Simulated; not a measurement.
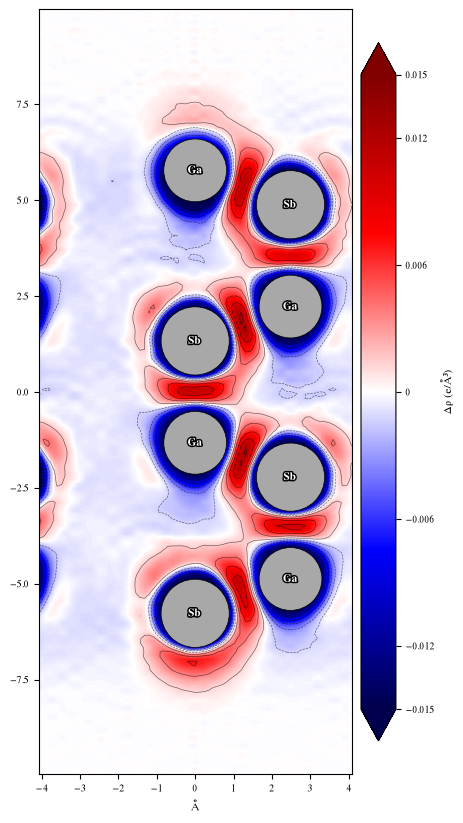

GaSb (slab). Difference of the valence pseudo-densities of two functionals at the same geometry, on the (110) plane of the calculation cell, a cut from vacuum to vacuum: r2SCAN less LDA.

Both computed with an electronic-structure code (plane waves, PAW), on the same k-point mesh. Grey discs cover the atomic cores.

**Where does the change of functional move the electrons?**

Against LDA, r2SCAN gives less density around Sb (−0.005 e/Å³ on average at 1.0 Å from the nucleus), less density around Ga (−0.008 e/Å³ on average at 1.0 Å from the nucleus) and a change of +0.010 e/Å³ at the midpoint of Ga–Sb.

Time and hardware: of two timed runs behind this, the shorter took 42 s of wall time and the longer 90 s, on one thread of Intel Xeon Platinum 8488C (Sapphire Rapids). Shared hosts; development build.
